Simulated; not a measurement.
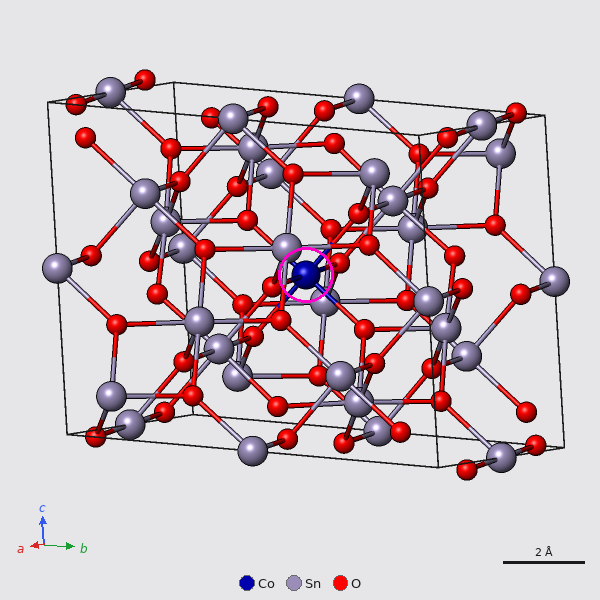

Structure drawing (ball-and-stick), viewed from a general direction. The supercell is outlined; an atom on or near a face, edge or corner is repeated at each equivalent position. The host is SnO2, in a cell of 48 sites, and the cell carries a charge of -1. A ring marks the defect's site.

**Where does the cell differ from the host, and how?**

Cobalt on a tin site (a substitutional impurity). It is bonded to six O in a distorted octahedral arrangement at about 2.0 Å.

Computational set-up: DFT PBE, scalar-relativistic, plane waves, PAW, plane waves up to 420 eV, k-grid 2×2×2, Gaussian smearing of 0.01 eV, collinear spins.

**Is the defect magnetic?**

Yes, a net moment of 4.0 μB per cell in this solution.

The atoms were relaxed in the host's cell with DFT PBE, scalar-relativistic, plane waves, PAW.

Cost: a run of the PBE relaxation behind this (48 atoms in its input) needed 4.8 min (wall time) on 4 threads of Arm Neoverse V1, with a peak memory of 3.3 GiB. The machine was shared, and the program was a development build.
